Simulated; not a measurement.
## Run report: YNi$_{2}$B$_{2}$C, geometry relaxation (part 2 of 2)

Continued. System: YNi$_{2}$B$_{2}$C (6 atoms in the cell). Method: DFT PBEsol, scalar-relativistic, plane waves, PAW, no spin polarisation; cutoff 420 eV, 14×14×14 k-mesh, Gaussian smearing of 0.1 eV. The structure derives from a Materials Project entry. It belongs to a series of runs on one base structure; here: volume × 1.06, shape and atoms relaxed.

Geometry of the input (Å; fractional positions):
```
-1.7850  1.7850  5.2669
1.7850  -1.7850  5.2669
1.7850  1.7850  -5.2669
Y  0.5000  0.5000  0.0000
Ni 0.7500  0.2500  0.5000
Ni 0.2500  0.7500  0.5000
B  0.1439  0.1439  -0.0000
B  0.8561  0.8561  -0.0000
C  0.0000  0.0000  0.0000
```

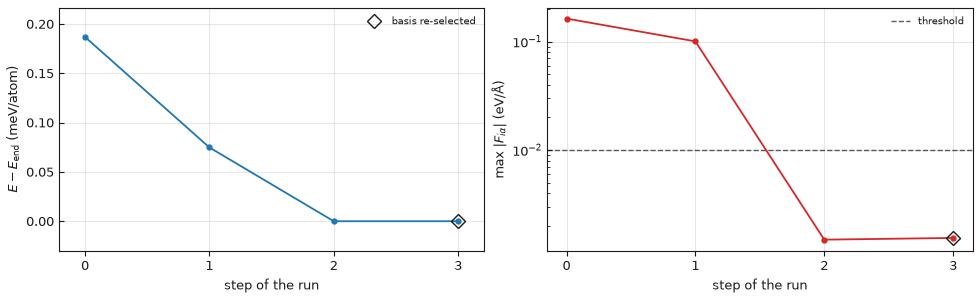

**Figure 1.** Progress of the relaxation, step by step (the first geometry is step 0 here and step 1 in the log). Over 2 geometry steps the energy falls by 0.2 meV per atom. Largest force component: 0.16 eV/Å at the start, 0.0015 eV/Å at the end. The pressure goes from −10.49 to −10.30 GPa. The largest moves relative to the cell, 0.007 Å, are those of B4 and B5. Ni and Y and C stay in place. Among the contacts that change: B4–C6 1.516 → 1.509 Å. The space group stays I4/mmm (No. 139). A last SCF at the same geometry on a re-selected plane-wave basis shifts the energy by next to nothing (0.0 meV per atom). (Atoms are counted from 1 in the order of the input.)

```
basis re-selected at this cell: Δ(F+E_penalty+E_count) = -7.215e-7 eV, ΔP = -0.000 GPa vs the last step (what re-selecting the basis moved, of the pressure what is left beyond the Pulay correction that the steps carried, after the strain that the cell walked since its last selection, with what the two solves' SCF thresholds leave and, on support functions, any second-order correction that the steps lacked; it is no measure of the basis error at this ecutwfc). This SCF's stress stands 6.41e-2 GPa from its target on what of the cell is left free (relax.cell.stress_tol is 1.00e-1 GPa) and its largest allowed force component is 1.55e-3 eV/Å (relax.f_tol is 1.00e-2 eV/Å): within both
SCF converged after 6 iterations
Free energy (F): -15960.275648 eV
Harris-Foulkes:  -15960.275648 eV  (|F-HF|=3.64e-12)
Internal energy: -15960.257516 eV  (E = F + TS)
E sigma→0 (E₀):  -15960.266582 eV
Entropy (-TS):   -0.018132 eV (-3.022 meV/atom)
Fermi energy:    13.729963 eV
--- Per-component energies (eV) ---
  E_band       = -745.028441
  E_kinetic    = 1056.863171
  E_local      = -10108.528651  (includes V_loc(G=0)·N_el)
  E_nonlocal   = 1370.534248
  E_hartree    = 4300.544653
  E_xc         = -454.110899
  E_vxc        = -554.758936  (∫ρ·V_xc dr)
  E_paw        = -6207.324286  (= ΣΔE_a)
  E_vpaw       = -1110.228691  (= ΣTr[D̂ρ^β])
  E_aug_tail   = 0.000942  (compensation charges beyond the density's cutoff)
  E_ewald      = -5918.830567
  E_core_change = 0.593873  (= ΣΔE_core)
  E_smearing   = -0.018132  (= −TS)
  E_closure    = -0.000000  (closes the sum)
  Σ components = -15960.275648   (vs F -15960.275648, Δ=0.00e0)
--- Forces (eV/Å), atoms counted from 1 ---
  atom   1  Y      0.00000000     0.00000000    -0.00000000
  atom   2  Ni     0.00000000     0.00000000     0.00000000
  atom   3  Ni     0.00000000     0.00000000     0.00000000
  atom   4  B      0.00000000     0.00000000     0.00154634
  atom   5  B      0.00000000     0.00000000    -0.00154634
  atom   6  C     -0.00000000     0.00000000     0.00000000
  max |Σ_I F_I| component: 6.07e-18 eV/Å
--- Stress (GPa, compression-positive) ---
      -10.336323       0.000000      -0.000000
        0.000000     -10.336323       0.000000
        0.000000       0.000000     -10.240189
  P = ⅓ Tr σ = -10.3043 GPa (-103.043 kbar)
--- Band table (eV; the first three rows and the last of 244) ---
  k-point 0: bands = ["-89.5224", "-89.5033", "-50.1324", "-50.1324", "-50.0401", "-50.0401", "-49.9964", "-49.9766", "-28.4254", "-8.5207", "-8.3961", "-8.3961", "0.3087", "5.0873", "5.1700", "8.6767", "9.6318", "9.6318", "10.2754", "11.1729", "11.5079", "11.5079", "12.0193", "12.5819", "12.5819", "12.6130", "13.0318", "13.0318", "13.2149", "13.2869", "13.9813", "17.4568", "17.5401", "18.7435", "19.2964"]
  k-point 1: bands = ["-89.5219", "-89.5037", "-50.1330", "-50.1275", "-50.0453", "-50.0397", "-49.9959", "-49.9771", "-28.4226", "-8.5153", "-8.4238", "-8.4133", "0.4132", "5.1586", "5.1885", "8.7224", "9.4395", "9.6195", "10.3330", "11.1928", "11.3200", "11.4932", "12.0018", "12.2534", "12.2552", "12.5795", "12.6742", "12.9013", "13.4774", "13.8774", "14.1059", "17.5079", "17.8934", "18.6761", "19.0704"]
  k-point 2: bands = ["-89.5206", "-89.5050", "-50.1346", "-50.1135", "-50.0597", "-50.0385", "-49.9945", "-49.9785", "-28.4149", "-8.5004", "-8.4944", "-8.4612", "0.6792", "5.1404", "5.4723", "8.8564", "8.9910", "9.5896", "10.4529", "10.7661", "11.1679", "11.4045", "11.8101", "11.9604", "11.9866", "12.3295", "12.4481", "12.6775", "13.6513", "14.2398", "14.9461", "17.5744", "18.0872", "18.1561", "19.1923"]
  k-point 243: bands = ["-89.5224", "-89.5033", "-50.1324", "-50.1324", "-50.0401", "-50.0401", "-49.9964", "-49.9766", "-28.4252", "-8.5351", "-8.3959", "-8.3959", "0.5224", "3.5786", "7.6744", "8.0719", "9.9329", "9.9329", "10.2814", "10.5063", "10.5063", "11.4446", "11.5208", "11.8850", "12.4428", "12.4428", "12.6148", "13.2149", "14.0793", "16.0062", "16.0062", "16.2087", "16.2087", "17.5038", "17.6596"]
--- Relaxed structure (3 steps of the walk, 3 accepted, 1 SCFs on fresh bases) ---
  F+E_penalty+E_count = -15960.27564841 eV   max|allowed force component| = 1.546e-3 eV/Å   (the final SCF, on the basis selected at the relaxed cell)
  cell:  # Å, volume = 67.1286 Å³
    - [-1.7845241882697114, 1.7845241882697114, 5.269904853882514]
    - [1.7845241882697114, -1.7845241882697114, 5.269904853882514]
    - [1.7845241882697114, 1.7845241882697114, -5.269904853882514]
  atoms:
    - { symbol: Y, position: [0.49999999999999994, 0.49999999999999994, -4.96616041503553e-35] }
    - { symbol: Ni, position: [0.7500000000000001, 0.24999999999999994, 0.5000000000000001] }
    - { symbol: Ni, position: [0.24999999999999994, 0.7500000000000001, 0.5000000000000001] }
    - { symbol: B, position: [0.1431786130658997, 0.1431786130658997, -9.201796525737686e-36] }
    - { symbol: B, position: [0.8568213869341003, 0.8568213869341003, -7.72669937275686e-37] }
    - { symbol: C, position: [2.7447148835924264e-20, 2.744714883592419e-20, -3.870373958535468e-35] }
```

## Trajectory as extended XYZ (Å, eV, eV/Å), 4 frames, from step=1 to step=4
```
6
Lattice="-1.7850 1.7850 5.2669 1.7850 -1.7850 5.2669 1.7850 1.7850 -5.2669" Properties=species:S:1:pos:R:3:forces:R:3 step=1 energy=-15960.27453 pressure_GPa=-10.49
Y     0.0000    0.0000    5.2669    0.0000   0.0000   0.0000
Ni    0.0000    1.7850    2.6334    0.0000   0.0000   0.0000
Ni    1.7850    0.0000    2.6334    0.0000   0.0000   0.0000
B     0.0000    0.0000    1.5156    0.0000   0.0000  -0.1636
B     0.0000    0.0000    9.0181    0.0000   0.0000   0.1636
C     0.0000    0.0000    0.0000    0.0000   0.0000   0.0000
6
Lattice="-1.7851 1.7851 5.2665 1.7851 -1.7851 5.2665 1.7851 1.7851 -5.2665" Properties=species:S:1:pos:R:3:forces:R:3 step=2 energy=-15960.27520 pressure_GPa=-10.42
Y     0.0000    0.0000    5.2665    0.0000   0.0000   0.0000
Ni    0.0000    1.7851    2.6333    0.0000   0.0000   0.0000
Ni    1.7851    0.0000    2.6333    0.0000   0.0000   0.0000
B     0.0000    0.0000    1.5130    0.0000   0.0000  -0.1007
B     0.0000    0.0000    9.0200    0.0000   0.0000   0.1007
C     0.0000    0.0000    0.0000    0.0000   0.0000   0.0000
6
Lattice="-1.7845 1.7845 5.2699 1.7845 -1.7845 5.2699 1.7845 1.7845 -5.2699" Properties=species:S:1:pos:R:3:forces:R:3 step=3 energy=-15960.27565 pressure_GPa=-10.30
Y     0.0000    0.0000    5.2699    0.0000   0.0000   0.0000
Ni    0.0000    1.7845    2.6350    0.0000   0.0000   0.0000
Ni    1.7845    0.0000    2.6350    0.0000   0.0000   0.0000
B     0.0000    0.0000    1.5091    0.0000   0.0000   0.0015
B     0.0000    0.0000    9.0307    0.0000   0.0000  -0.0015
C     0.0000    0.0000    0.0000    0.0000   0.0000   0.0000
6
Lattice="-1.7845 1.7845 5.2699 1.7845 -1.7845 5.2699 1.7845 1.7845 -5.2699" Properties=species:S:1:pos:R:3:forces:R:3 step=4 energy=-15960.27565 pressure_GPa=-10.30
Y     0.0000    0.0000    5.2699    0.0000   0.0000   0.0000
Ni    0.0000    1.7845    2.6350    0.0000   0.0000   0.0000
Ni    1.7845    0.0000    2.6350    0.0000   0.0000   0.0000
B     0.0000    0.0000    1.5091    0.0000   0.0000   0.0015
B     0.0000    0.0000    9.0307    0.0000   0.0000  -0.0015
C     0.0000    0.0000    0.0000    0.0000   0.0000   0.0000
```

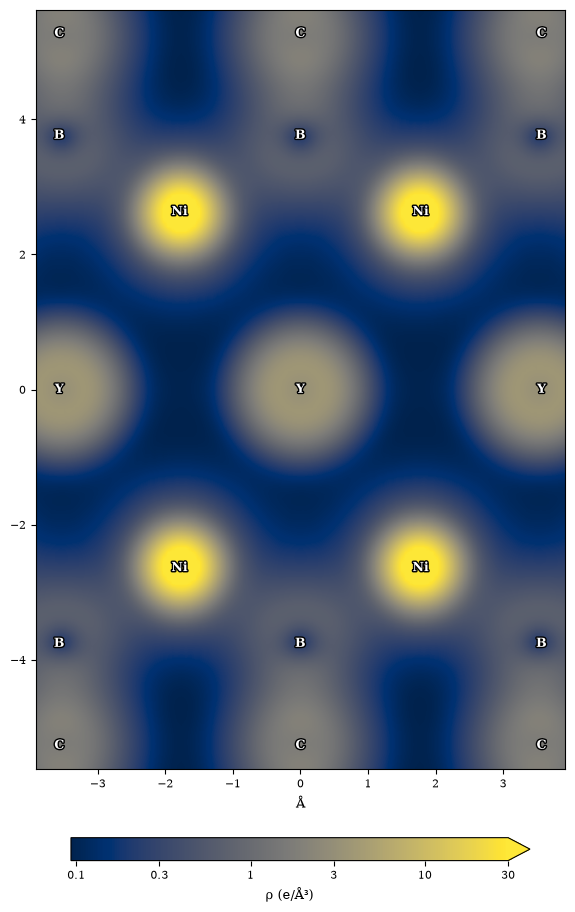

**Figure 2.** Valence electron density on the (100) plane of the conventional cell. B–C (1.51 Å): ρ at the midpoint is about 1.4 e/Å³. Ni–B (2.11 Å): the density is about 0.54 e/Å³ at the midpoint. Away from the nuclei the density in this plane falls to 0.09 e/Å³ at its lowest. The fields are those of the smooth PAW valence density.

Cost: a run of the PBEsol fixed-volume relaxation behind this (6 atoms in its input) took 65 s on 2 threads of Arm Neoverse V2, with a peak memory of 0.74 GiB. The command was `dft run input.yaml --threads 2 --pin off --max-ram 5120MiB --backend cpu --events-out ev --progress --plain --runs-dir out`. The host was shared, and the program was a development build.
